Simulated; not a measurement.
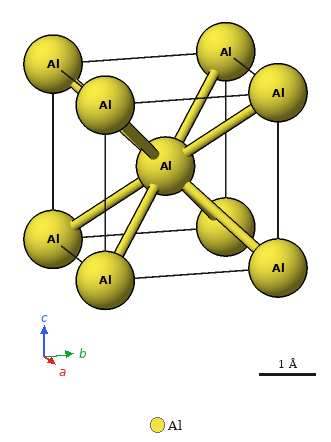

Figure 1. The structure (ball-and-stick view of the cell of the calculation, seen slightly off an axis). Near neighbours in the crystal (not all of them lie inside the picture): Al has 8 Al at 2.80 Å.

# Single-point calculation of Al

The run: single-point calculation of Al (Im-3m, 2 atoms in the cell). Method and program: DFT, PBE, plane waves, PAW, no spin polarisation (unnamed code).

The structure was made by swapping elements on the sites of another compound; it need not be a known phase.

## Output
```
Warning: basis.ecutwfc = 420 eV is below the records' recommended 570 eV, and the density's cutoff is lower with it unless basis.ecutrho_ratio is high enough to keep the records' density cutoff: compare with a run at a higher cutoff
Warning: [file] the checks of this Al dataset prove no rule for summing its radial tables, as where they were carried onto another mesh than they were made on, and Gregory's rule is taken, under which a leading mesh point left out moves its sums only by what lay on the interval it spanned. That does not make them correct, and they differ from Quantum ESPRESSO's on this file; a re-export a fraction of a mesh step off can move them. hamiltonian.pseudopotentials.radial_quadrature: simpson_from_first_knot sums it by `pw.x`'s rule; on a PAW file no value gives `pw.x`'s numbers. What more to know: hamiltonian.pseudopotentials.radial_quadrature, in the input reference
Engine: dft, x86_64-unknown-linux-gnu
Pseudopotentials: kind: paw
Pseudopotential: Al, paw, valence charge 3, recommended cutoff 570 eV (normal), Al.paw
Functional definition: PBE
  parameter kappa = 0.804
  parameter beta = 0.06672455060314922
  exchange = pbe_x(kappa = kappa, mu = beta*pi^2/3)
  correlation = pbe_c(beta = beta)
Crystal: 2 atoms, lattice volume = 33.827 Å³
Basis set: ecut = 420 eV, 691 PW (Γ), exchange–correlation on 48×48×48 points (8 copies of the dense FFT grid, shifted against one another)
Bands: 7, of which v1, the nominal top of the filled ones, is band 3 counted from 1 (2 counted from 0)
Symmetry: 96 space group operations
Space group: Im-3m (ITA 229), of the structure as read, at distance tolerance 3.2e-5 Å
k-points: 120 of 2744
Non-local potential: Al, projectors of the file, l = 0: 2, l = 1: 2
PAW form: soft (Blöchl's): semilocal exchange-correlation on the pseudo side does not see the compensation charge
PAW one-centre angular grid: Al, 110 points (default); XC on 64 Gauss nodes
Initial density: superposition of atomic densities (chi_scale 0.1, normalization cell)
Initial wavefunctions: pseudopotential atomic-orbital guess
Functional: x = pbe(κ = 0.804, μ = 0.2195149727645171), c = pbe(β = 0.06672455060314922)
SCF iter   1: F=—  HF=-1074.743556 eV  |F-HF|=—  |Δ(HF+E_count)|=         —  Δρ=2.00e-2  dr2=1.42e-1  ethr=3.10e-3  ⟨swp⟩=8.4  Hψ=10469  notcnv=0
preconditioner: auto → none  [metal: Δε(μ)=0.041 eV  Ē_g=8.724 eV  σ=0.100 eV  W_gap=0.23  n_scr=6 (ndim 8)  ℏωp=15.6 eV  f_vac=0.003  D(μ)=0.66/eV (n_scr^D=0)  sad-step TF]
SCF iter   2: F=—  HF=-1074.724593 eV  |F-HF|=—  |Δ(HF+E_count)|=   1.90e-2  Δρ=1.26e-2  dr2=5.85e-2  ethr=2.37e-3  ⟨swp⟩=1.0  Hψ=1803  notcnv=0
SCF iter   3: F=—  HF=-1074.706885 eV  |F-HF|=—  |Δ(HF+E_count)|=   1.77e-2  Δρ=6.66e-4  dr2=1.25e-4  ethr=9.75e-4  ⟨swp⟩=8.8  Hψ=14089  notcnv=0  defer=131
automatic band count: the SCF goes on with 11 bands, as 7 were too few: the levels above may hold too much charge
SCF iter   4: F=—  HF=-1074.706639 eV  |F-HF|=—  |Δ(HF+E_count)|=   2.46e-4  Δρ=1.37e-4  dr2=5.20e-6  ethr=2.08e-6  ⟨swp⟩=2.4  Hψ=2675  notcnv=0  defer=139
SCF iter   5: F=—  HF=-1074.706604 eV  |F-HF|=—  |Δ(HF+E_count)|=   3.53e-5  Δρ=1.04e-5  dr2=2.78e-8  ethr=1.67e-9  ⟨swp⟩=9.0  Hψ=10313  notcnv=0
SCF iter   6: F=-1074.706604 eV  HF=-1074.706604 eV  |F-HF|=2.23e-11  |Δ(HF+E_count)|=   3.90e-9  Δρ=6.26e-7  dr2=1.06e-10  ethr=4.64e-10  ⟨swp⟩=2.6  Hψ=3289  notcnv=0
SCF 1 converged in 6 iterations: F = -1074.706604 eV  dr2 = 1.06e-10
  greatest PAW one-centre occupation: 0.212 electrons in one spin orbital (limit 2), on the Al atom at site 1 (counted from 0), in its partial waves of l = 0
SCF converged after 6 iterations
Free energy (F): -1074.706604 eV
Harris-Foulkes:  -1074.706604 eV  (|F-HF|=2.23e-11)
Internal energy: -1074.703380 eV  (E = F + TS)
E sigma→0 (E₀):  -1074.704992 eV
Entropy (-TS):   -0.003224 eV (-1.612 meV/atom)
Fermi energy:    7.712869 eV
--- Per-component energies (eV) ---
  E_band       = 20.098696
  E_kinetic    = 44.266955
  E_local      = 9.399762  (includes V_loc(G=0)·N_el)
  E_nonlocal   = 30.908509
  E_hartree    = 0.144528
  E_xc         = -57.962067
  E_vxc        = -59.604689  (∫ρ·V_xc dr)
  E_paw        = -955.629793  (= ΣΔE_a)
  E_vpaw       = -5.160914  (= ΣTr[D̂ρ^β])
  E_aug_tail   = 0.000018  (compensation charges beyond the density's cutoff)
  E_ewald      = -145.831292
  E_smearing   = -0.003224  (= −TS)
  E_closure    = -0.000000  (closes the sum)
  Σ components = -1074.706604   (vs F -1074.706604, Δ=0.00e0)
--- Forces (eV/Å), atoms counted from 1 ---
  atom   1  Al    -0.00000000     0.00000000     0.00000000
  atom   2  Al    -0.00000000     0.00000000    -0.00000000
  max |Σ_I F_I| component: 3.76e-31 eV/Å
--- Stress (GPa, compression-positive) ---
       -0.007560       0.000000       0.000000
       -0.000000      -0.007560       0.000000
        0.000000       0.000000      -0.007560
  P = ⅓ Tr σ = -0.0076 GPa (-0.076 kbar)
--- Band table (eV; the first three rows and the last of 120) ---
  k-point 0: bands = ["-3.2791", "9.5090", "9.5090", "9.5090", "10.7160", "10.7160", "12.9755", "20.8311", "20.8311", "20.8311", "22.0028"]
  k-point 1: bands = ["-3.2068", "8.3332", "9.5726", "9.5726", "10.7902", "11.6250", "13.4292", "19.9147", "19.9147", "20.9018", "21.5195"]
  k-point 2: bands = ["-2.9904", "6.7399", "9.7633", "9.7633", "11.0073", "12.2998", "14.8990", "18.5301", "18.5301", "20.5788", "21.0305"]
  k-point 119: bands = ["6.7521", "6.7521", "6.7521", "6.7521", "6.7521", "6.7521", "7.9397", "7.9397", "29.2795", "29.2795", "29.2795"]
```

This output came from the following input.

## Input file
```yaml
crystal:
  lattice:
    - [3.2341004139, 0.0, 0.0]
    - [0.0, 3.2341004139, 0.0]
    - [0.0, 0.0, 3.2341004139]
  atoms:
    - { symbol: Al, position: [0.0, 0.0, 0.0] }
    - { symbol: Al, position: [0.5, 0.5, 0.5] }
basis:
  ecutwfc: 420
kpoints:
  mp_grid: { grid: [14, 14, 14] }
hamiltonian:
  xc: pbe
  pseudopotentials: { kind: paw, source: jth }
scf:
  occupations: { method: gaussian, width: 0.1 }
output:
  forces: true
  eigenvalues: true
  stress: true
accuracy: medium
```

Launch command:
```bash
dft run input.yaml --threads 1 --pin off --max-ram 2560MiB --backend cpu --events-out ev --progress --plain --runs-dir out
```

## Summary

- outcome: converged
- space group (tolerance 0.01 Å): Im-3m (229)
- electrons treated: 6
- free energy: −1074.7066 eV
- Fermi energy: 7.713 eV
- gap on the k-point mesh: none (metallic)
- pressure: −0.01 GPa
- largest force (length of the vector): under 0.001 eV/Å
- hardware: 1 thread of Intel Xeon @ 2.50GHz (Skylake/Cascade Lake), 192 GiB of memory available, shared host
- wall time: 3.4 s
- peak memory: 0.34 GiB

## Notes

Settings noted for this run: accuracy set to medium; hamiltonian.pseudopotentials set to {"kind": "paw", "source": "jth"}. These settings are looser than, or depart from, a standard set-up, so the numbers are not reference values for this system. Notes on the run: the cutoff is below the recommended one.
